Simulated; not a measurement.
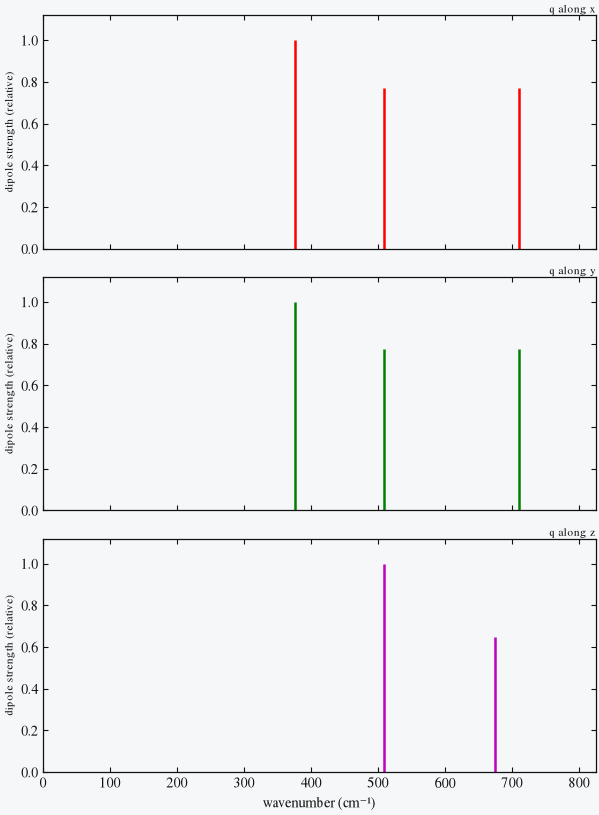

The figure shows the polar optical modes, transverse and longitudinal, for each direction of approach to the zone centre for MgO, space group P6_3/mmc (No. 194). Each panel is scaled to its strongest line.

Structure:
```xyz
4
Lattice="3.4756 0.0000 0.0000 -1.7378 3.0099 0.0000 0.0000 0.0000 4.1898" Properties=species:S:1:pos:R:3 pbc="T T T"
Mg    1.7378    1.0033    3.1424
Mg    0.0000    2.0066    1.0475
O     1.7378    1.0033    1.0475
O     0.0000    2.0066    3.1424
```

Computed with an electronic-structure code: optical phonons of an insulator on the approach to the zone centre along x, y and z with the field of polar modes, imaginary frequencies are negative, field response on a mesh refined by the program; plane waves with PAW datasets. Level: PBE, no spin polarisation.

wave cutoff 420 eV; k mesh 6×6×6; occupations fixed; pressure 5 GPa.

**Where do the polar lines stronger than 2 % of the strongest lie for each direction?**

Along x the polar lines lie at 376.6, 509.2, 709.9 cm⁻¹; along y the polar lines lie at 376.6, 509.2, 709.9 cm⁻¹; along z the polar lines lie at 509.2, 674.6 cm⁻¹.

The computed values:

```
at  frequency (cm⁻¹)  degeneracy  dipole strength ((D/Å)²/amu)
 x             290.2           2                             0
 x             376.6           1                          19.5
 x             410.5           1                             0
 x             509.2           1                            15
 x             519.8           2                             0
 x             545.7           1                             0
 x             709.9           1                            15
 y             290.2           2                             0
 y             376.6           1                          19.5
 y             410.5           1                             0
 y             509.2           1                            15
 y             519.8           2                             0
 y             545.7           1                             0
 y             709.9           1                            15
 z             290.2           2                             0
 z             410.5           1                             0
 z             509.2           2                          30.1
 z             519.8           2                             0
 z             545.7           1                             0
 z             674.6           1                          19.5
```

The PBE phonon run behind this took 60 s (wall time) on one thread of Intel Xeon Platinum 8488C (Sapphire Rapids), with a peak memory of 0.6 GiB. Command: `dft run input.yaml --threads 1 --pin off --max-ram 3072MiB --backend cpu --events-out ev --progress --plain --runs-dir out`. The host was shared, and the program was a development build.
